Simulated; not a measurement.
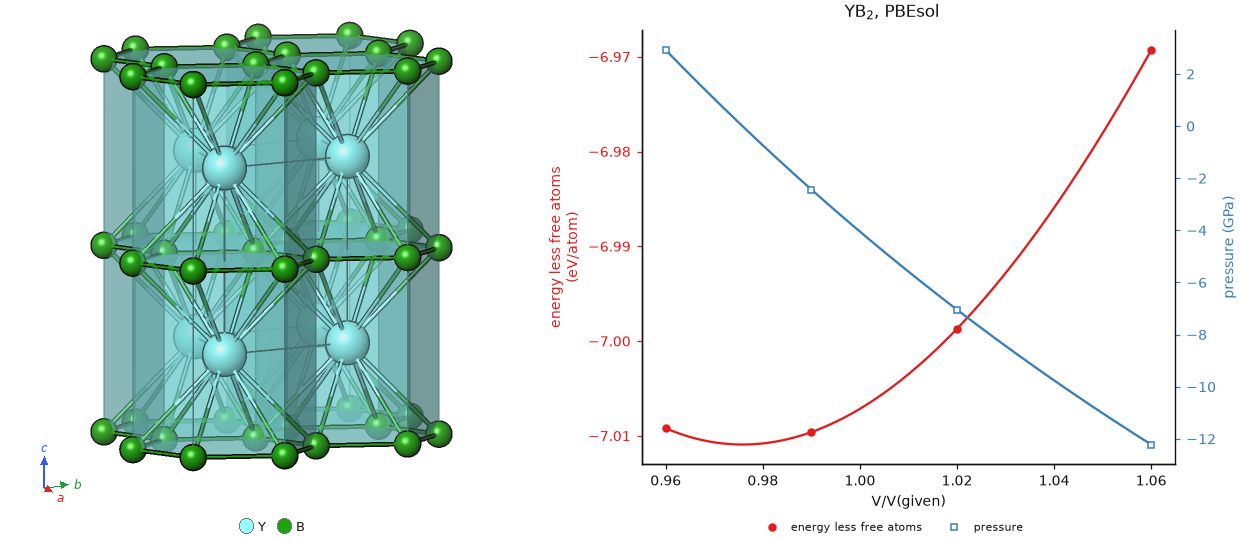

Computed with an electronic-structure code: periodic Kohn-Sham DFT of a crystal at fixed atoms, scaled to the stated factor times the given cell; pressure positive in compression, energy less spherical unpolarised free atoms. Level: PBEsol.

```csv
setting,value
method,all-electron LAPW
relativity,scalar
k mesh,11×11×9
occupations,Fermi–Dirac
smearing width,0.03 eV
basis error target,1 (meV/atom)
nucleus,Gaussian
```

Cell as given: a = 3.304 Å, b = 3.304 Å, c = 3.846 Å, α = 90.00°, β = 90.00°, γ = 120.00°; 3 atoms.

**Figure.** Energy less free atoms and pressure against V/V(given) for YB₂, space group P6/mmm (No. 191). The conventional cell is drawn beside the plot.

V(given) is 12.12 Å³/atom.

The energy less free atoms is −7.0092 eV/atom at V/V(given) 0.96 and −6.9693 eV/atom at 1.06; the lowest computed point is at V/V(given) 0.99 (−7.0096 eV/atom), and no other minimum shows. The pressure falls from 2.9 GPa at V/V(given) 0.96 to −12.2 GPa at 1.06, and changes sign near 0.98.

Note: the atomic fractions, and in a volume scan the shape, are frozen while scaling, which makes layered, chain and framework solids too stiff.

Cost: 4 timed runs behind this (inputs of 3 atoms) took 15 to 16 s of wall time each, on one thread of Arm Neoverse V2. Launch command: `dft run input.yaml --threads 1 --pin off --max-ram 4096MiB --backend cpu --events-out ev --progress --plain --runs-dir out`. The hosts were shared with other jobs. The program was a development build.
